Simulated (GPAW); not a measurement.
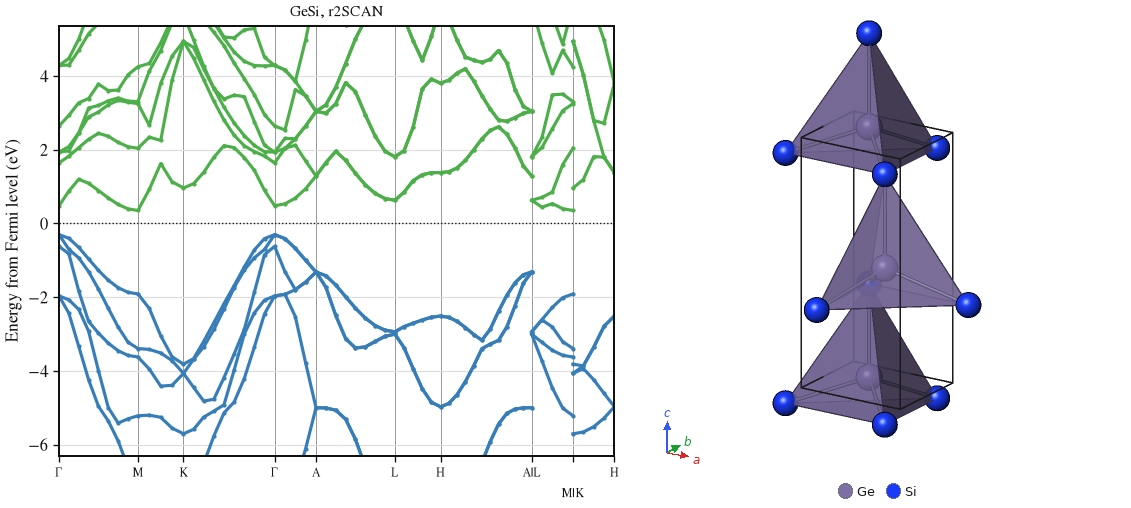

Band structure, beside the structure. Energies are counted from the Fermi level.

System: wurtzite GeSi, space group P6_3mc, 4 atoms in the cell; a = 3.904 Å, c = 6.451 Å (hexagonal axes).

Method: r2SCAN, GPAW PAW data sets (gpaw-data 1.2.1), no spin polarisation, no spin-orbit coupling, 6×6×4 k mesh, 600 eV cutoff, Fermi-Dirac smearing of 0.05 eV (GPAW 26.7.0).

Question: Metal, semiconductor or insulator, and what is the gap?

Answer: The material is gapped. The gap along this path is 0.66 eV and indirect, from the valence-band top at Γ to the conduction-band bottom at M; the smallest direct gap is 0.78 eV, at Γ.

Question: How much do the top valence band and the lowest conduction band disperse along the path?

Answer: The top valence band spans 3.6 eV and the lowest conduction band 2.3 eV.

Question: What are the direct gaps at K, A and Γ?

Answer: The direct gaps are 4.78 eV at K, 2.60 eV at A and 0.78 eV at Γ.

Question: How many bands meet at the valence-band top?

Answer: Two bands meet at the valence-band top at Γ: it is doubly degenerate (spin aside).

The PAW data sets were made with another functional. Spin-orbit coupling is left out, which matters for Ge. LDA, GGA and most meta-GGA functionals understate gaps. The cell comes from a database of computed structures, and whether it is the stable form of this composition wasn't checked.

The r2SCAN band structure behind this (4 atoms in its input) took 2.9 min on one thread of Arm Neoverse V2. The host was shared with other jobs, which can slow a run.
